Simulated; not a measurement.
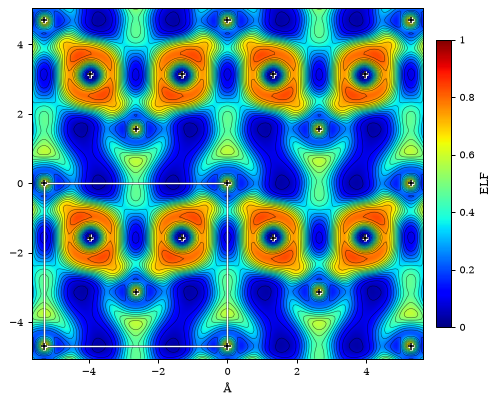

The ELF on a plane through atoms (crosses mark nuclei in the plane).

All numbers below come from DFT r2SCAN, scalar-relativistic, plane waves, PAW.

Candidates:
A. SiN, a = 2.71 Å, b = 5.29 Å, c = 4.70 Å, α = 90.00°, β = 90.00°, γ = 90.00°. Space group Cmcm; a cell that goes back to a database of computed crystals (as listed there, or changed since), not necessarily the ambient phase.
B. Sn, a = 6.56 Å, b = 6.56 Å, c = 6.56 Å, α = 90.00°, β = 90.00°, γ = 90.00°. Space group Fd-3m; a cell that goes back to a database of computed crystals (as listed there, or changed since), not necessarily the ambient phase.
C. Cu, a = 2.53 Å, b = 2.53 Å, c = 8.26 Å, α = 90.00°, β = 90.00°, γ = 120.00°. Space group P6₃/mmc; a cell that goes back to a database of computed crystals (as listed there, or changed since), not necessarily the ambient phase; computed without spin polarisation.

Which system is this?

Candidate A: SiN on the (100) plane of the calculation cell, which holds Si and N. Si–N (2.05 Å): the ELF peaks at about 0.85 between the atoms.

Run times: 3 timed runs behind this (r2SCAN cell relaxation; inputs of 2 to 8 atoms) needed 38 s to 3.3 min of wall time each, on one thread of various AMD EPYC and Arm Neoverse processors. The hosts were shared with other jobs. The program was a development build.
